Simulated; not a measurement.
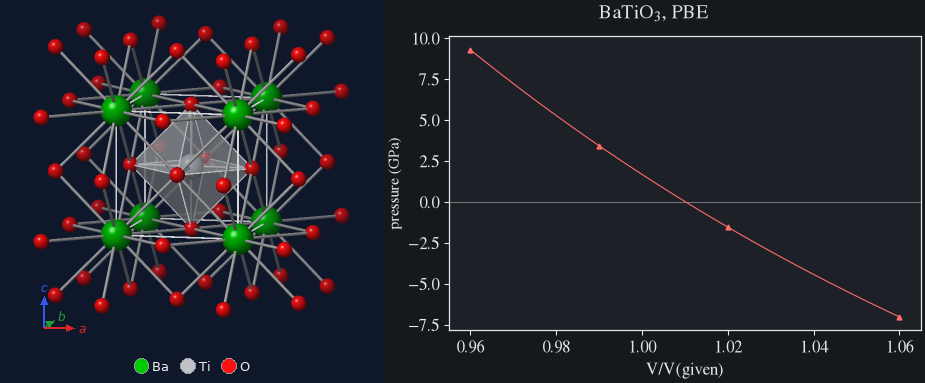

The picture above shows the pressure against V/V(given) for BaTiO₃, space group P4/mmm (No. 123). The conventional cell is drawn beside the plot.

Structure:
```yaml
crystal:
  lattice:
    - [3.99980, 0.00000, 0.00000]
    - [0.00000, 3.99980, 0.00000]
    - [0.00000, 0.00000, 4.01800]
  atoms:
    - { symbol: Ba, position: [0.00000, 0.00000, 0.00000] }
    - { symbol: Ti, position: [0.50000, 0.50000, 0.50000] }
    - { symbol: O, position: [0.50000, 0.50000, 0.00000] }
    - { symbol: O, position: [0.50000, 0.00000, 0.50000] }
    - { symbol: O, position: [0.00000, 0.50000, 0.50000] }
```

Calculation: periodic Kohn-Sham DFT of a crystal at fixed atoms, scaled to the stated factor times the given cell; pressure positive in compression. Level: PBE.

```json
{"setting": "method", "value": "all-electron PAW"}
{"setting": "relativity", "value": "scalar"}
{"setting": "k mesh", "value": "7×7×7"}
{"setting": "occupations", "value": "Fermi–Dirac"}
{"setting": "smearing width", "value": "0.03 eV"}
{"setting": "nucleus", "value": "Gaussian"}
```

V(given) is 12.86 Å³/atom.

From this curve and the settings, what does the calculation give for the largest field gradient Vzz at the same points?

The largest field gradient Vzz rises from 2.283 1e21 V/m² at V/V(given) 0.96 to 3.120 1e21 V/m² at 1.06.

```csv
V/V(given),largest field gradient Vzz (1e21 V/m²)
0.96,2.283
0.99,2.550
1.02,2.802
1.06,3.120
```

Note: field gradient without spin-orbit coupling on heavy atoms; no spin-orbit coupling on heavy atoms; the atomic fractions, and in a volume scan the shape, are frozen while scaling, which makes layered, chain and framework solids too stiff.

Run times: 4 timed runs behind this (inputs of 5 atoms) needed 11 to 12 s of wall time each, on 2 threads of Arm Neoverse V2. Launch command: `dft run input.yaml --threads 2 --pin off --max-ram 6144MiB --backend cpu --events-out ev --progress --plain --runs-dir out`. The hosts were shared, so the times are rough. The program was a development build.
